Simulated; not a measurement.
The structure in question:

```
B N
1.0
     5.01288    0.00000    0.00000
    -2.50644    4.34128    0.00000
     0.00000    0.00000   26.92527
B N
16 16
Direct
  0.33333 0.16667 0.31569
  0.33333 0.66667 0.31569
  0.83333 0.16667 0.31569
  0.83333 0.66667 0.31569
  0.16667 0.33333 0.43856
  0.16667 0.83333 0.43856
  0.66667 0.33333 0.43856
  0.66667 0.83333 0.43856
  0.33333 0.16667 0.56144
  0.33333 0.66667 0.56144
  0.83333 0.16667 0.56144
  0.83333 0.66667 0.56144
  0.16667 0.33333 0.68431
  0.16667 0.83333 0.68431
  0.66667 0.33333 0.68431
  0.66667 0.83333 0.68431
  0.16667 0.33333 0.31569
  0.16667 0.83333 0.31569
  0.66667 0.33333 0.31569
  0.66667 0.83333 0.31569
  0.33333 0.16667 0.43856
  0.33333 0.66667 0.43856
  0.83333 0.16667 0.43856
  0.83333 0.66667 0.43856
  0.16667 0.33333 0.56144
  0.16667 0.83333 0.56144
  0.66667 0.33333 0.56144
  0.66667 0.83333 0.56144
  0.33333 0.16667 0.68431
  0.33333 0.66667 0.68431
  0.83333 0.16667 0.68431
  0.83333 0.66667 0.68431
```

Characterise the structure given above.

The solid is BN. Counting shared atoms by their share gives 16 B, 16 N, or 32 atoms. The polyhedra are BN3 triangles; they share corners. Around each B lie three N in a trigonal planar arrangement at 1.45 Å. N is linked to three B in a trigonal planar arrangement at 1.45 Å. The contacts within bonding distance build BN layers parallel to (001).

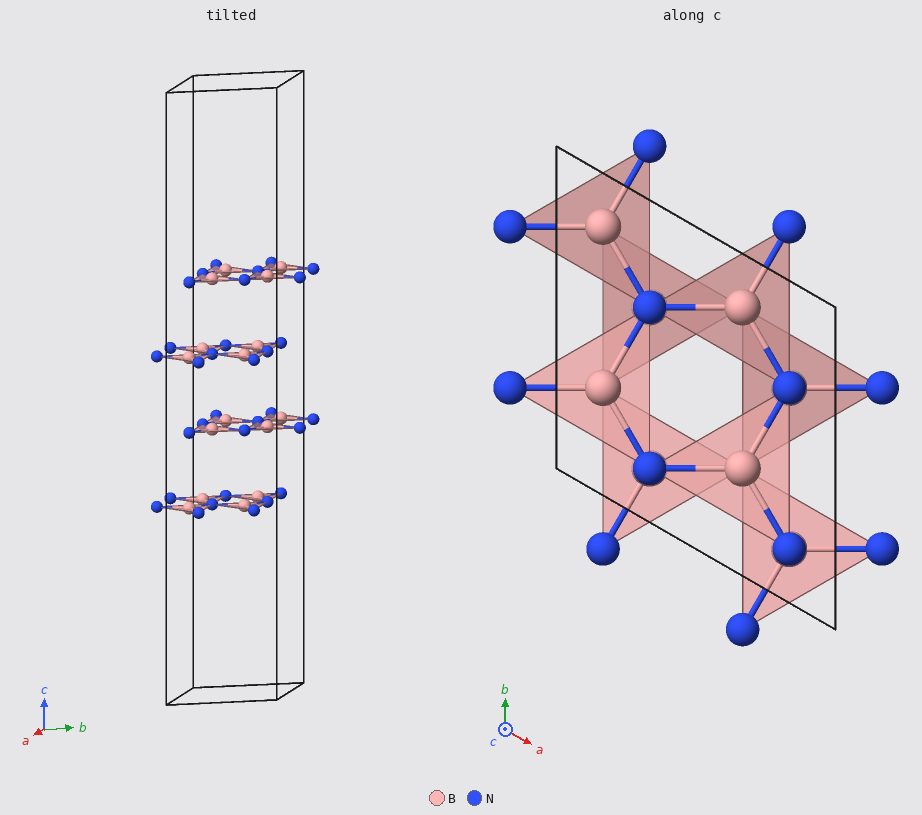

Shown here is a polyhedral view of the crystal, taken slightly off an axis and along the c axis. The simulation cell is outlined; an atom on or near a face, edge or corner is repeated at each equivalent position. Some neighbours outside the box are added. Colours: boron pink, nitrogen blue.

The structure comes from a structure based on an entry of the Crystallography Open Database, from which, or from its relaxed cell, a slab was cut. The atoms were relaxed in a fixed cell with the program, DFT PBE+D3(BJ), scalar-relativistic, plane waves, PAW, but for 16 held in place.

A run of the PBE+D3(BJ) relaxation behind this (32 atoms in its input) took 19 s on 4 threads of Intel Xeon 6975P-C (Granite Rapids), with a peak memory of 1.5 GiB. Command: `dft run input.yaml --threads 4 --pin off --max-ram 10240MiB --backend cpu --events-out ev --progress --plain --runs-dir out`. The host was shared with other jobs. The program was a development build.
